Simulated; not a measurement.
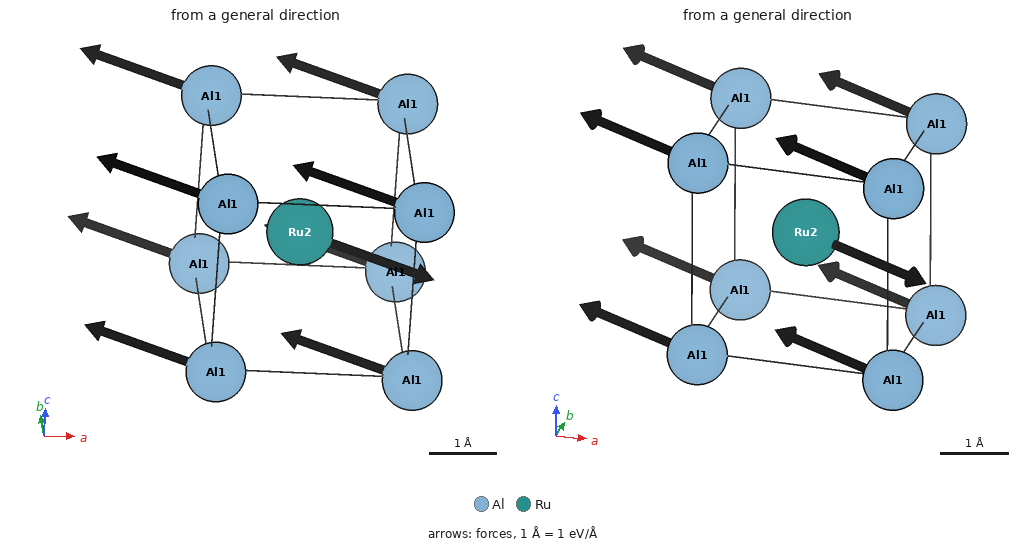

An orthographic spheres-only view of the structure, from two general directions. One simulation cell is outlined, and atoms on its boundary appear in each equivalent place. The arrows are the computed forces on the atoms.

System: AlRu. Setup: DFT PBEsol, scalar-relativistic, plane waves, PAW; a kinetic-energy cutoff of 420 eV, 12×12×12 k-mesh, Gaussian smearing of 0.1 eV, no spin polarisation.

> Is the structure at a minimum of the energy?

No. The atoms still feel forces of up to about 1.7 eV/Å, far above a usual threshold of 0.01 to 0.03 eV/Å.

> Where does the largest force act?

Al1 and Ru2, about 1.7 eV/Å.

The initial geometry was a structure as deposited in the Crystallography Open Database. The cell was then strained or its atoms displaced on purpose. A calculation with the program used it as input.

Run time: the PBEsol single point behind this (2 atoms in its input) took 45 s on one thread (processor not recorded). Command: `dft run input.yaml --threads 1 --pin off --max-ram 1331MiB --backend cpu --events-out ev --progress --plain --runs-dir out`. The program was a development build.
